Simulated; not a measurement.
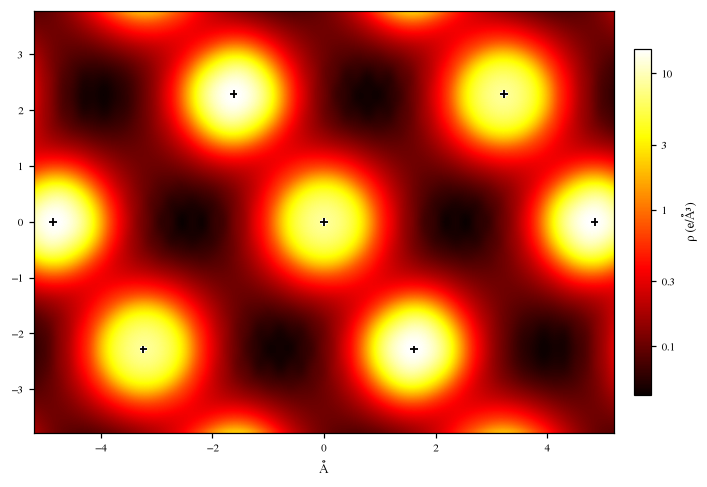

The valence electron density on a plane through atoms (crosses mark nuclei in the plane).

Computed with DFT PBE, scalar-relativistic, plane waves, PAW.

Candidates:
A. Cs, a = 7.77 Å, b = 7.77 Å, c = 7.77 Å, α = 90.00°, β = 90.00°, γ = 90.00°. Space group Fm-3m; a cell that goes back to a database of computed crystals (as listed there, or changed since), not necessarily the ambient phase; computed without spin polarisation.
B. As, a = 3.67 Å, b = 3.67 Å, c = 3.56 Å, α = 90.00°, β = 90.00°, γ = 120.00°. Space group P6₃/mmc; a cell that goes back to a database of computed crystals (as listed there, or changed since), not necessarily the ambient phase.
C. BiRh, a = 3.96 Å, b = 3.96 Å, c = 9.70 Å, α = 90.00°, β = 90.00°, γ = 120.00°. Space group Fm-3m; a generated structure, not necessarily the stable one; computed without spin polarisation.

Question: Which candidate gave the map?

Answer: Candidate C: BiRh on the (110) plane of the calculation cell, which holds Bi and Rh. Bi–Rh (2.80 Å): the density is about 0.34 e/Å³ at the midpoint.

Timing: 3 timed runs behind this (PBE cell relaxation) took 7.2 s to 2.6 min of wall time each, on 1 to 2 threads of Arm Neoverse V1. Launch command of the longest: `dft run input.yaml --threads 1 --pin off --max-ram 2560MiB --backend cpu --events-out ev --progress --plain --runs-dir out`. The hosts were shared with other jobs. The program was a development build.
